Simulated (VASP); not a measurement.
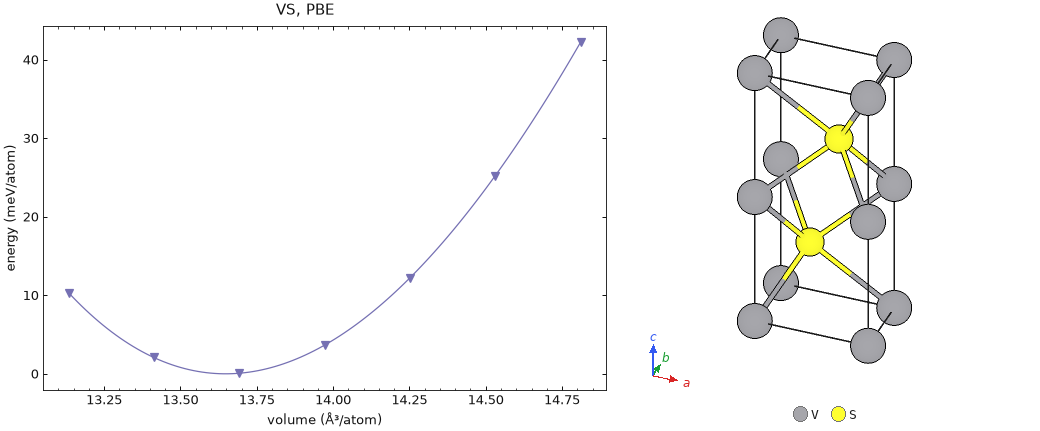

The figure shows the energy against volume for VS, space group P6_3/mmc (No. 194). The conventional cell is drawn beside the plot.

Cell as given: a = 3.340 Å, b = 3.340 Å, c = 5.785 Å, α = 90.00°, β = 90.00°, γ = 120.00°; 4 atoms.

Calculation (VASP 6.6.1): plane-wave DFT, collinear spins; energies at scaled volumes of the given cell, shape and fractions fixed, counted from the fit's minimum, third-order Birch-Murnaghan fit. Level: PBE, collinear spin.

| setting | value |
| --- | --- |
| k mesh | 9×9×5 |
| occupations | Fermi–Dirac |
| smearing width | 0.05 eV |
| potentials | VASP PAW PBE potentials, recommended |
| wave cutoff | 520 eV |

> What equilibrium volume and bulk modulus follow from the curve?

A third-order Birch–Murnaghan fit gives V0 = 13.65 Å³/atom, B0 = 159 GPa and B′ = 4.5.

Caveats: shape and atomic fractions are frozen while scaling, which makes layered, chain and framework solids too stiff.

Wall time of the runs with 4 atoms in the input: PBE equation of state (7 runs), 2 to 21 min each; PBE single point, 3.2 min. They ran on one MPI rank of Intel Xeon Platinum 8488C (Sapphire Rapids). The times give a sense of scale, and aren't a controlled comparison. The hosts were shared, so the times are rough.
